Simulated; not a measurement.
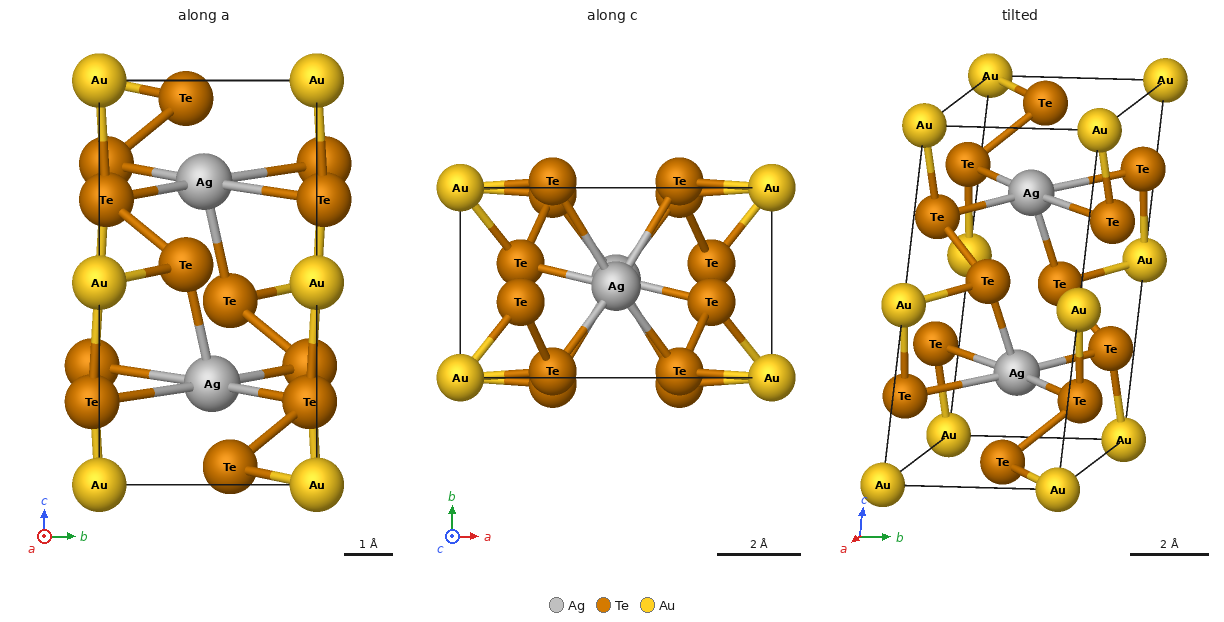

The image is a ball-and-stick drawing of a crystal, viewed along the a axis, along the c axis and slightly off an axis. The lines enclose the conventional unit cell; boundary atoms appear with their images.

Contacts drawn as bonds: Ag–Te up to 3.63 Å, Au–Te up to 3.43 Å, Te–Te up to 3.20 Å (cut-off distances).

Question: What is the chemical formula?

Answer: AgTe4Au. The cell holds 2 Ag, 8 Te, 2 Au, counting shared atoms by their share.

Question: What are the crystal system and the lattice centring?

Answer: Primitive monoclinic.

Question: Which of the 230 space groups is it?

Answer: P2/c (No. 13), with Ag on 2f, Te on 4g, Te on 4g and Au on 2a.

Origin of the cell: a structure as deposited in the Crystallography Open Database. Earlier steps of the study may have refined or changed the cell and positions. It was set up as input for a calculation with the program.

The LDA relaxation behind this (12 atoms in its input) was stopped at its time limit after 2.5 min of wall time on 4 threads of AMD EPYC 7R43 (Zen 3), with a peak memory of 1.9 GiB. The host was shared, and the program was a development build.
